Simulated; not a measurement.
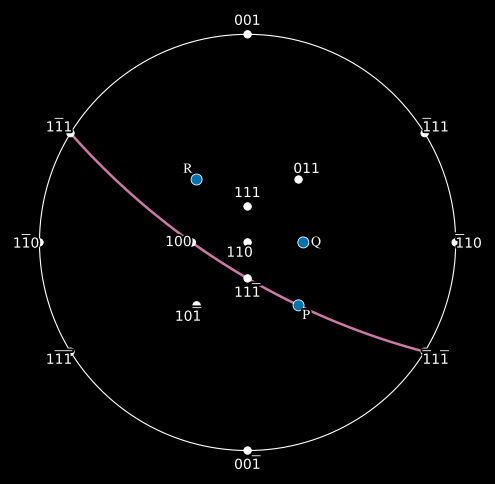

Stereographic projection of plane normals (upper hemisphere) centred on (1 1 0). Crystal: SnIr, a calculation's input that goes back to an entry of the Crystallography Open Database (an earlier step may have relaxed or displaced it). All values are computed from the atomic coordinates in the standard setting (tolerance 0.002 Å).

a = 4.033 Å, b = 4.033 Å, c = 5.659 Å, α = 90.00°, β = 90.00°, γ = 120.00°.

> Index the poles marked P, Q, R.

P is (0 1 −1), in four indices (0 1 −1 −1), 42.5° from the centre; Q is (0 1 0), in four indices (0 1 −1 0), 30.0° from the centre; R is (1 0 1), in four indices (1 0 −1 1), 42.5° from the centre.

> Which zone does the coloured great circle trace?

The zone [0 1 1]: its poles satisfy k + l = 0.

> What is the angle between the normals of (0 1 0) and (0 0 1), and what are their d_hkl = 1/|g|?

90.0°; d = 3.492 Å and 5.659 Å.

Time and hardware: the PBE single point behind this (4 atoms in its input) took 64 s of wall time on one thread of Intel Xeon Platinum 8488C (Sapphire Rapids). The host was shared, so the time is rough. The program was a development build.
